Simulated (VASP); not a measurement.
Crystal: ScBi, a cell listed in the Materials Project, as set up for an electronic-structure calculation.

```cif
data_structure
_symmetry_space_group_name_H-M 'Fm-3m'
_symmetry_Int_Tables_number 225
_cell_length_a 6.0242
_cell_length_b 6.0242
_cell_length_c 6.0242
_cell_angle_alpha 90.000
_cell_angle_beta 90.000
_cell_angle_gamma 90.000
_cell_volume 218.62
loop_
_atom_site_label
_atom_site_type_symbol
_atom_site_symmetry_multiplicity
_atom_site_Wyckoff_symbol
_atom_site_fract_x
_atom_site_fract_y
_atom_site_fract_z
_atom_site_occupancy
Bi1 Bi 4 a 0.00000 0.00000 0.00000 1
Sc1 Sc 4 b 0.50000 0.00000 0.00000 1
```

### What does its first Brillouin zone look like, and which path through it is standard?

It has a face-centred cubic lattice (cF; extended symbol cF2). The zone is a truncated octahedron in its combinatorial type: 14 faces (6 with 4 edges, 8 with 6 edges), 36 edges, 24 vertices. Path: Γ–X–U | K–Γ–L–W–X.

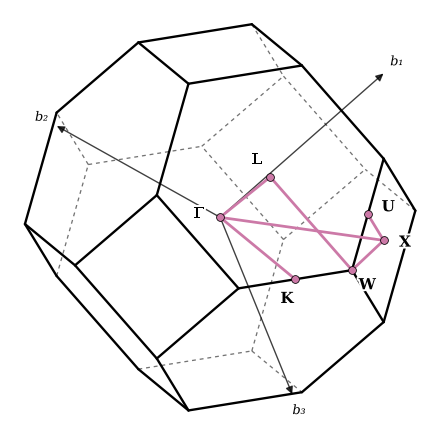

Labels and path follow the convention of Hinuma et al. (2017), as computed by seekpath; the arrows show the directions of the reciprocal primitive vectors b₁, b₂, b₃, in which coordinates are given; lengths include the factor 2π.

| point | k₁ | k₂ | k₃ | length of k (1/Å) |
| --- | --- | --- | --- | --- |
| Γ | 0 | 0 | 0 | 0.000 |
| X | 1/2 | 0 | 1/2 | 1.043 |
| L | 1/2 | 1/2 | 1/2 | 0.903 |
| W | 1/2 | 1/4 | 3/4 | 1.166 |
| K | 3/8 | 3/8 | 3/4 | 1.106 |
| U | 5/8 | 1/4 | 5/8 | 1.106 |

Time and hardware: the PBE single point behind this (2 atoms in its input) needed 24 s of wall time on one MPI rank of Intel Xeon Platinum 8488C (Sapphire Rapids). Launch command: `mpirun -np 1 vasp_std > vasp.out`. The host was shared with other jobs.
